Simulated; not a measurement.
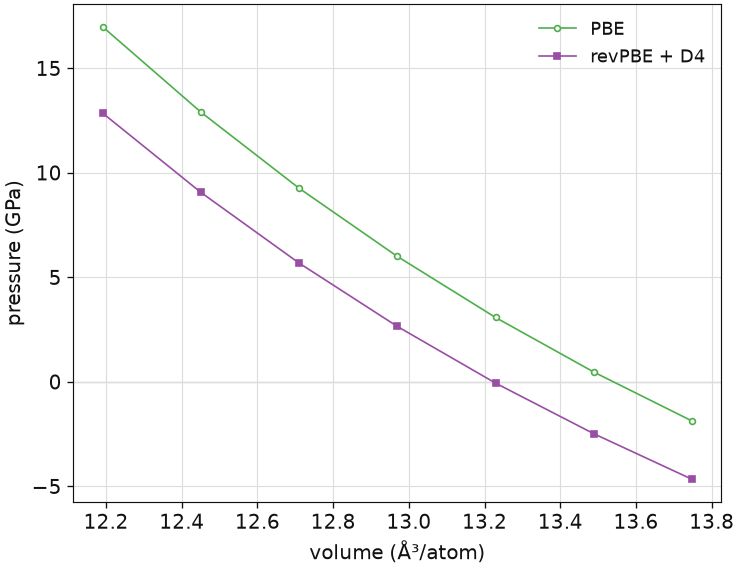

Pressure against volume, with one curve for each functional, for CdO (space group Fm-3m).

Settings that differ: PBE: density cutoff 4960 eV, wave cutoff 1240 eV, potentials NC; revPBE + D4: density cutoff 1680 eV, wave cutoff 420 eV, potentials built-in PAW.

The fitted equilibrium volumes, smallest first, are revPBE + D4 13.223, PBE 13.538 Å³/atom. The fitted bulk moduli, smallest first, are PBE 126.2, revPBE + D4 131.0 GPa. For PBE, the pressure falls from 16.98 GPa at volume 12.19 Å³/atom to −1.87 GPa at 13.75 Å³/atom, and changes sign near 13.54 Å³/atom. For revPBE + D4, the pressure falls from 12.85 GPa at volume 12.19 Å³/atom to −4.66 GPa at 13.75 Å³/atom, and changes sign near 13.22 Å³/atom.

Calculation: plane-wave DFT, no spin polarisation; energies at scaled volumes of the given cell, shape and fractions fixed, counted from the fit's minimum, third-order Birch-Murnaghan fit. All runs: no spin polarisation.

- k mesh: 10×10×10
- occupations: Fermi–Dirac
- smearing width: 0.05 eV

Caveats: the functional was run on potentials made for another functional (revPBE + D4).

Wall times with 2 atoms in the input: revPBE+D4 single point (7 runs), 0.94 to 1.3 s each; PBE single point (7 runs), 2.9 to 4 s each; revPBE+D4 equation of state, 8 s; PBE equation of state, 23 s. They ran on 2 threads of Arm Neoverse V1. Each time covers all that its run computed. The hosts were shared, and the program was a development build.
